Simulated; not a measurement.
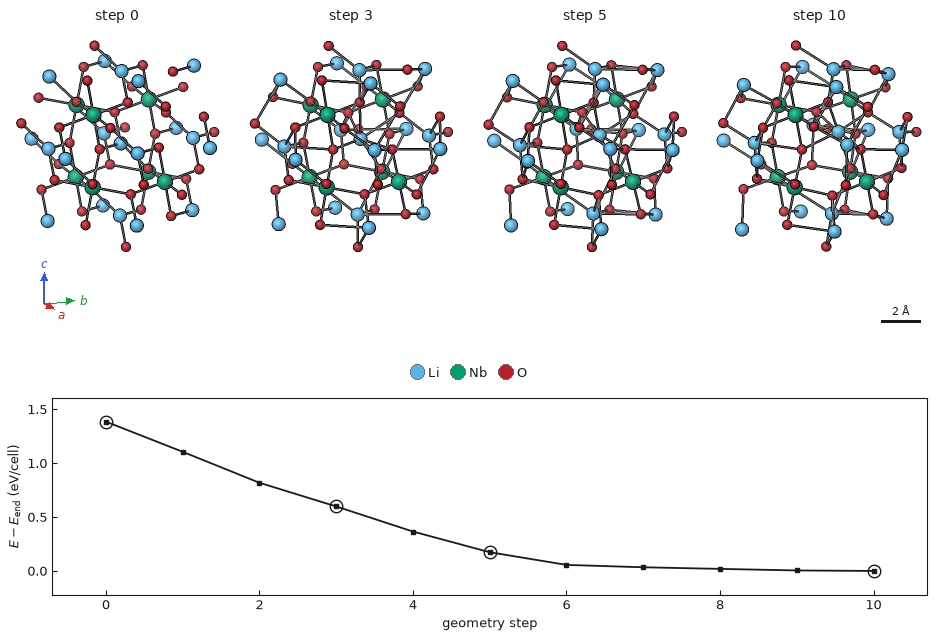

Frames of a relaxation of a defect cell of composition Li$_{8}$Nb$_{7}$O$_{24}$, marked on the history of the run. A ball-and-stick model of the atoms within 5.8 Å of the atom that moves most (axes of the cell of the calculation (origin shifted)), seen slightly off an axis.

Case: Nb vacancy (site b), charge +0, atoms relaxed at the host's cell.

The calculation used DFT PBE, scalar-relativistic, plane waves, PAW. Settings: plane-wave cutoff 420 eV; k-point mesh 2 × 2 × 2; occupations gaussian; smearing width 0.01 eV; mesh shifted by (0.5, 0.5, 0.5); collinear spin; atoms relaxed in a fixed cell; force threshold 0.025 eV/Å; at most 45 steps.

Question: Describe the path.

Answer: The energy falls by 1.386 eV per cell of the calculation in 10 geometry steps. The largest force component goes from 0.69 to 0.017 eV/Å. The largest moves, 1.19 Å, are those of Li atoms. Largest moves by element: Li 1.19 Å, O 0.11 Å. Nb stays in place. The lattice vectors keep their values. Among the contacts that change: Li–O 2.820 → 2.017 Å, Li–O 2.820 → 2.234 Å, Li–Nb 3.449 → 2.902 Å, Li–O 2.820 → 2.352 Å. New near contacts form, among them: Li–O (2.82 → 2.02 Å), Li–O (2.82 → 2.23 Å). Among the angles between lasting bonds that change: O–Li–O 120.0° → 96.4°, Li–O–Nb 108.2° → 88.1°, Li–O–Nb 108.2° → 125.9°. Cost: 61 s on 4 threads of Intel(R) Xeon(R) 6975P-C (Granite Rapids), on a shared host, peak memory 1.7 GiB. From step 0 to 3: Li atoms move most (0.45 Å), energy −0.787 eV per cell of the calculation. From step 3 to 5: Li atoms move most (0.39 Å), energy −0.425 eV per cell of the calculation. From step 5 to 10: Li atoms move most (0.36 Å), energy −0.174 eV per cell of the calculation.

Limits of the set-up: the periodic images lie only 7.6 Å apart, so the values are limited by the cell's size.
